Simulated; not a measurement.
**Run report: YH3O3, field-gradient calculation (part 2 of 2)**

YH3O3 (14 atoms in the cell); DFT, LDA, plane waves, PAW, no spin polarisation; cutoff 420 eV, 4×4×6 k-mesh, Fermi–Dirac smearing of 0.02 eV. The structure derives from a Materials Project entry.

Geometry of the input (Å; fractional positions):
```
6.3631  0.0000  0.0000
-3.1816  5.5106  0.0000
0.0000  0.0000  3.5526
Y  0.3333  0.6667  0.2500
Y  0.6667  0.3333  0.7500
H  0.8616  0.1402  0.2500
H  0.7214  0.8616  0.7500
H  0.2786  0.1384  0.2500
H  0.1384  0.8598  0.7500
H  0.1402  0.2786  0.7500
H  0.8598  0.7214  0.2500
O  0.6032  0.6887  0.7500
O  0.6887  0.0855  0.2500
O  0.3968  0.3113  0.2500
O  0.3113  0.9145  0.7500
O  0.0855  0.3968  0.7500
O  0.9145  0.6032  0.2500
```

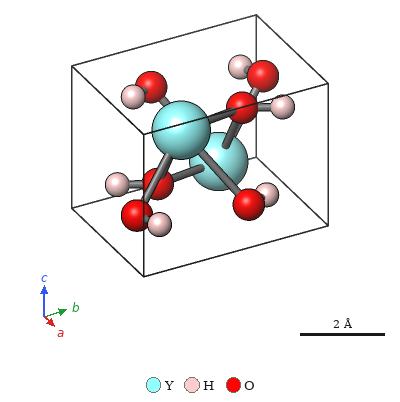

Fig. 1: The structure as given in the input (ball-and-stick view of the cell of the calculation, seen slightly off an axis).

What the program printed, continued
```
--- PAW observables at the nuclei: V_zz in 10²¹ V/m², potentials from the cell's mean, atoms counted from 1 ---
  atom   1  Y  V_zz =    -4.650663   η = 0.0000   by run symmetry: allowed
            electrostatic potential = -5712.882228 V   contact ρ = 441922.761821 e/Å³
  atom   2  Y  V_zz =    -4.650663   η = 0.0000   by run symmetry: allowed
            electrostatic potential = -5712.882228 V   contact ρ = 441922.761821 e/Å³
  atom   3  H  V_zz =    +4.265104   η = 0.0147   by run symmetry: allowed   C_q = +0.2947 MHz
            electrostatic potential = -39.301181 V   contact ρ = 2.914579 e/Å³
  atom   4  H  V_zz =    +4.265104   η = 0.0147   by run symmetry: allowed   C_q = +0.2947 MHz
            electrostatic potential = -39.301181 V   contact ρ = 2.914579 e/Å³
  atom   5  H  V_zz =    +4.265104   η = 0.0147   by run symmetry: allowed   C_q = +0.2947 MHz
            electrostatic potential = -39.301181 V   contact ρ = 2.914579 e/Å³
  atom   6  H  V_zz =    +4.265104   η = 0.0147   by run symmetry: allowed   C_q = +0.2947 MHz
            electrostatic potential = -39.301181 V   contact ρ = 2.914579 e/Å³
  atom   7  H  V_zz =    +4.265104   η = 0.0147   by run symmetry: allowed   C_q = +0.2947 MHz
            electrostatic potential = -39.301181 V   contact ρ = 2.914579 e/Å³
  atom   8  H  V_zz =    +4.265104   η = 0.0147   by run symmetry: allowed   C_q = +0.2947 MHz
            electrostatic potential = -39.301181 V   contact ρ = 2.914579 e/Å³
  atom   9  O  V_zz =   +11.249455   η = 0.0596   by run symmetry: allowed   C_q = -6.9580 MHz
            electrostatic potential = -621.675816 V   contact ρ = 2123.616710 e/Å³
  atom  10  O  V_zz =   +11.249455   η = 0.0596   by run symmetry: allowed   C_q = -6.9580 MHz
            electrostatic potential = -621.675816 V   contact ρ = 2123.616710 e/Å³
  atom  11  O  V_zz =   +11.249455   η = 0.0596   by run symmetry: allowed   C_q = -6.9580 MHz
            electrostatic potential = -621.675816 V   contact ρ = 2123.616710 e/Å³
  atom  12  O  V_zz =   +11.249455   η = 0.0596   by run symmetry: allowed   C_q = -6.9580 MHz
            electrostatic potential = -621.675816 V   contact ρ = 2123.616710 e/Å³
  atom  13  O  V_zz =   +11.249455   η = 0.0596   by run symmetry: allowed   C_q = -6.9580 MHz
            electrostatic potential = -621.675816 V   contact ρ = 2123.616710 e/Å³
  atom  14  O  V_zz =   +11.249455   η = 0.0596   by run symmetry: allowed   C_q = -6.9580 MHz
            electrostatic potential = -621.675816 V   contact ρ = 2123.616710 e/Å³
--- Band table (eV; the first three rows and the last of 16) ---
  k-point 0: bands = ["-34.4941", "-34.4742", "-15.0332", "-15.0332", "-14.7213", "-14.7213", "-14.3842", "-14.3328", "-12.9084", "-11.8375", "-11.8375", "-11.6462", "-11.3237", "-11.3237", "-0.7550", "-0.2559", "-0.2559", "0.8402", "0.8402", "1.0866", "2.0400", "3.0638", "3.3173", "3.3958", "3.3958", "3.8069", "3.8069", "3.9885", "3.9885", "4.5504", "4.5504", "5.2972", "8.7800", "10.5879", "11.1609", "11.1609", "11.7558", "11.7558", "12.3655", "13.3442"]
  k-point 1: bands = ["-34.4849", "-34.4677", "-14.9562", "-14.9562", "-14.6737", "-14.6737", "-14.6469", "-14.6266", "-12.5565", "-11.8819", "-11.8819", "-11.5073", "-11.4285", "-11.4285", "-0.5466", "-0.2064", "-0.2064", "0.5966", "0.5966", "1.0498", "2.1329", "3.1648", "3.3069", "3.4848", "3.4848", "3.5238", "3.5238", "4.1310", "4.1310", "4.5577", "4.5577", "4.7582", "9.3242", "10.8494", "11.1920", "11.1920", "12.0035", "12.0035", "12.5457", "13.3477"]
  k-point 2: bands = ["-34.4655", "-34.4555", "-15.0798", "-15.0412", "-14.7716", "-14.7716", "-14.5909", "-14.5909", "-11.9761", "-11.9518", "-11.9518", "-11.6769", "-11.6769", "-11.3735", "-0.0995", "-0.0995", "-0.0461", "0.2266", "0.2266", "0.8773", "2.2881", "3.1453", "3.2697", "3.2697", "3.4357", "3.4357", "3.5088", "4.0212", "4.2043", "4.2043", "4.5192", "4.5192", "10.3177", "11.3117", "11.4826", "11.4826", "12.4496", "12.4496", "13.0294", "13.2853"]
  k-point 15: bands = ["-34.4525", "-34.4525", "-15.2833", "-15.2833", "-14.6213", "-14.6213", "-14.5441", "-14.5441", "-11.9933", "-11.9933", "-11.9212", "-11.9212", "-11.3961", "-11.3961", "-0.2555", "-0.2555", "-0.1514", "-0.1514", "0.7374", "0.7374", "2.7516", "2.7516", "2.8570", "2.8570", "3.5673", "3.5673", "3.9808", "3.9808", "4.1788", "4.1788", "4.5867", "4.5867", "11.1159", "11.1159", "12.5026", "12.5026", "12.7188", "12.7188", "12.9658", "12.9658"]
--- Löwdin populations: 14 sites ---
  site symbol       q [e]
     0      Y      9.8140
     1      Y      9.8140
     2      H      0.6449
     3      H      0.6449
     4      H      0.6449
     5      H      0.6449
     6      H      0.6449
     7      H      0.6449
     8      O      6.6856
     9      O      6.6856
    10      O      6.6856
    11      O      6.6856
    12      O      6.6856
    13      O      6.6856
  spilling = 0.006083 (of n_electrons = 64.000000)
```

File populations.tsv
```
# site	symbol	l	j	q
# orbitals = lowdin
# n_electrons = 64.000000
# spilling = 0.006083
0	Y	0_4S	-	1.972439
0	Y	0_5S	-	0.369016
0	Y	1_4P	-	5.983605
0	Y	2_4D	-	1.488965
1	Y	0_4S	-	1.972439
1	Y	0_5S	-	0.369016
1	Y	1_4P	-	5.983605
1	Y	2_4D	-	1.488965
2	H	0_1S	-	0.644876
3	H	0_1S	-	0.644876
4	H	0_1S	-	0.644876
5	H	0_1S	-	0.644876
6	H	0_1S	-	0.644876
7	H	0_1S	-	0.644876
8	O	0_2S	-	1.657743
8	O	1_2P	-	5.027825
9	O	0_2S	-	1.657743
9	O	1_2P	-	5.027825
10	O	0_2S	-	1.657743
10	O	1_2P	-	5.027825
11	O	0_2S	-	1.657743
11	O	1_2P	-	5.027825
12	O	0_2S	-	1.657743
12	O	1_2P	-	5.027825
13	O	0_2S	-	1.657743
13	O	1_2P	-	5.027825
```

File rho_z.tsv
```
# z_ang	rho[e/angstrom^3]
# format = dft-planar-average/11
# lattice	6.363117638	0.000000000	0.000000000
# lattice	-3.181558819	5.510621522	0.000000000
# lattice	0.000000000	0.000000000	3.552614000
# sites	14
# site	39	-0.000000000	3.673747681	0.888153500
# site	39	3.181558819	1.836873841	2.664460500
# site	1	5.036251682	0.772363147	0.888153500
# site	1	1.849239735	4.747703470	2.664460500
# site	1	1.332319084	0.762918052	0.888153500
# site	1	-1.854692863	4.738258375	2.664460500
# site	1	0.005453128	1.535281199	2.664460500
# site	1	3.176105691	3.975340324	0.888153500
# site	8	1.646835263	3.795093349	2.664460500
# site	8	4.110064881	0.471345501	0.888153500
# site	8	1.534723557	1.715528173	0.888153500
# site	8	-0.928506062	5.039276021	2.664460500
# site	8	-0.718329200	2.186873674	2.664460500
# site	8	3.899888020	3.323747848	0.888153500
0.000000	2.110793e-1
0.148026	2.410132e-1
0.296051	3.321254e-1
0.444077	4.851206e-1
0.592102	6.686086e-1
0.740128	8.151503e-1
0.888154	8.700207e-1
1.036179	8.151503e-1
1.184205	6.686086e-1
1.332230	4.851206e-1
1.480256	3.321254e-1
1.628281	2.410132e-1
1.776307	2.110793e-1
1.924333	2.410132e-1
2.072358	3.321254e-1
2.220384	4.851206e-1
2.368409	6.686086e-1
2.516435	8.151503e-1
2.664461	8.700207e-1
2.812486	8.151503e-1
2.960512	6.686086e-1
3.108537	4.851206e-1
3.256563	3.321254e-1
3.404588	2.410132e-1
```

File v_z.tsv
```
# z_ang	v_es[eV]	v_tot[eV]
# format = dft-planar-average/11
# xc	lda
# density_cutoff_ev	1680
# datasets	Y=:simpson_from_first_knot:soft:shift=-1529426	H=:simpson_from_first_knot:soft	O=:simpson_from_first_knot:soft:shift=-566719
# lattice	6.363117638	0.000000000	0.000000000
# lattice	-3.181558819	5.510621522	0.000000000
# lattice	0.000000000	0.000000000	3.552614000
# sites	14
# site	39	-0.000000000	3.673747681	0.888153500
# site	39	3.181558819	1.836873841	2.664460500
# site	1	5.036251682	0.772363147	0.888153500
# site	1	1.849239735	4.747703470	2.664460500
# site	1	1.332319084	0.762918052	0.888153500
# site	1	-1.854692863	4.738258375	2.664460500
# site	1	0.005453128	1.535281199	2.664460500
# site	1	3.176105691	3.975340324	0.888153500
# site	8	1.646835263	3.795093349	2.664460500
# site	8	4.110064881	0.471345501	0.888153500
# site	8	1.534723557	1.715528173	0.888153500
# site	8	-0.928506062	5.039276021	2.664460500
# site	8	-0.718329200	2.186873674	2.664460500
# site	8	3.899888020	3.323747848	0.888153500
0.000000	7.434693e0	-1.845956e0
0.148026	7.040710e0	-2.414812e0
0.296051	5.440958e0	-4.495146e0
0.444077	3.129573e0	-7.459550e0
0.592102	6.859926e-1	-1.053842e1
0.740128	-1.421471e0	-1.309359e1
0.888154	-2.266121e0	-1.409796e1
1.036179	-1.421471e0	-1.309359e1
1.184205	6.859926e-1	-1.053842e1
1.332230	3.129573e0	-7.459550e0
1.480256	5.440958e0	-4.495146e0
1.628281	7.040710e0	-2.414812e0
1.776307	7.434693e0	-1.845956e0
1.924333	7.040710e0	-2.414812e0
2.072358	5.440958e0	-4.495146e0
2.220384	3.129573e0	-7.459550e0
2.368409	6.859926e-1	-1.053842e1
2.516435	-1.421471e0	-1.309359e1
2.664461	-2.266121e0	-1.409796e1
2.812486	-1.421471e0	-1.309359e1
2.960512	6.859926e-1	-1.053842e1
3.108537	3.129573e0	-7.459550e0
3.256563	5.440958e0	-4.495146e0
3.404588	7.040710e0	-2.414812e0
```

Results in brief

| quantity | value |
| --- | --- |
| outcome | converged |
| space group (tolerance 0.01 Å) | P6₃/m (176) |
| electrons treated | 64 |
| free energy | −10929.4006 eV |
| Fermi energy | 7.039 eV |
| gap on the k-point mesh | 3.48 eV |
| pressure | −8.36 GPa |
| field gradient V_zz (10²¹ V/m²) | Y −4.65, Y −4.65, H 4.27, H 4.27, H 4.27, H 4.27, H 4.27, H 4.27 (the first 8 of 14 sites) |
| largest force (length of the vector) | 0.409 eV/Å |
| hardware | 1 thread of Intel Xeon (Granite Rapids), 10 GiB of memory available, shared host |
| wall time | 4.2 s |
| peak memory | 0.49 GiB |

Notes

Settings chosen away from the usual ones: scf.n_extra_bands = 8, hamiltonian.xc = "lda". Warnings of the run: the field gradients leave out spin–orbit coupling. The cell is under a tension of 8.4 GPa at this level, so it is not at its equilibrium volume.
